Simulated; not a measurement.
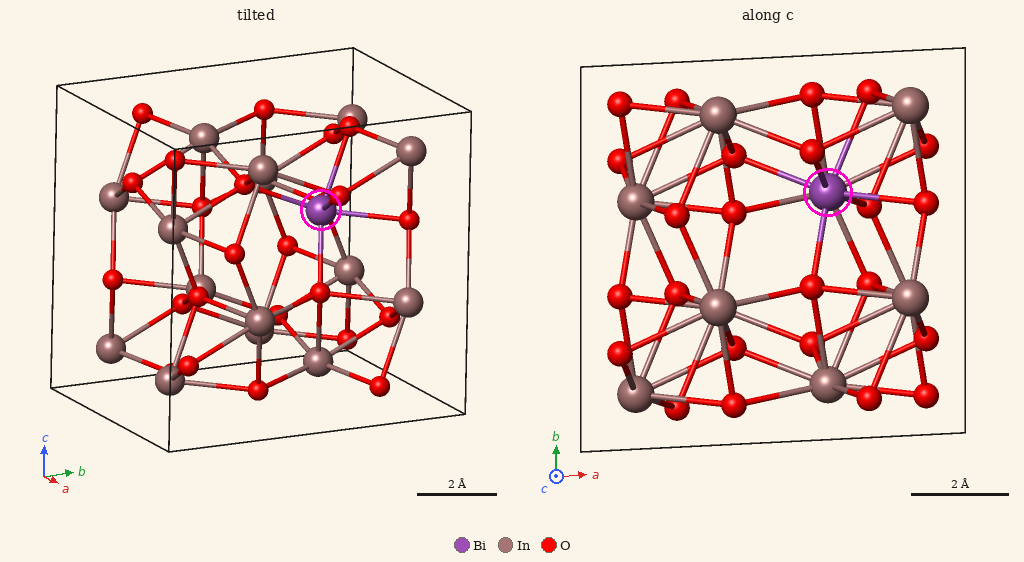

Crystal structure, ball-and-stick style, seen slightly off an axis and along the c axis. Thin lines show the simulation cell, with boundary atoms drawn in all their periodic places.

Unit-cell dimensions: a = 8.014 Å, b = 8.014 Å, c = 8.014 Å, α = 86.99°, β = 86.99°, γ = 86.99°.

The composition is In15BiO24.

**Lattice type?**

Rhombohedral (trigonal R) lattice; the crystal system is trigonal.

**Identify the circled atom and its coordination.**

It is the only bismuth atom in the cell, bonded to six O in a distorted octahedral arrangement at about 2.1 to 2.3 Å.

**To which atoms is each In bonded?**

Each In has six O in a distorted octahedral arrangement at about 2.1 to 2.3 Å. Not all metal-metal contacts are counted.

**What extended units do the bonds make?**

The bonds build a three-dimensional framework.

The model was built from a structure listed in the Materials Project, repeated into a supercell with a point defect put in. Earlier steps of the study may have refined or changed the cell and positions. It was the input of a calculation with the program.

At this level of theory the cell isn't at rest (compressed, at 9 GPa and force components up to 1.8 eV/Å), so its distances can differ from those at equilibrium, the more so the softer the solid.

The run behind this (40 atoms in its input) took 3.1 min on one thread of Arm Neoverse V1. Command: `dft run input.yaml --threads 1 --pin off --max-ram 3072MiB --backend cpu --events-out ev --progress --plain --runs-dir out`. The host was shared, so the time is rough. The program was a development build.
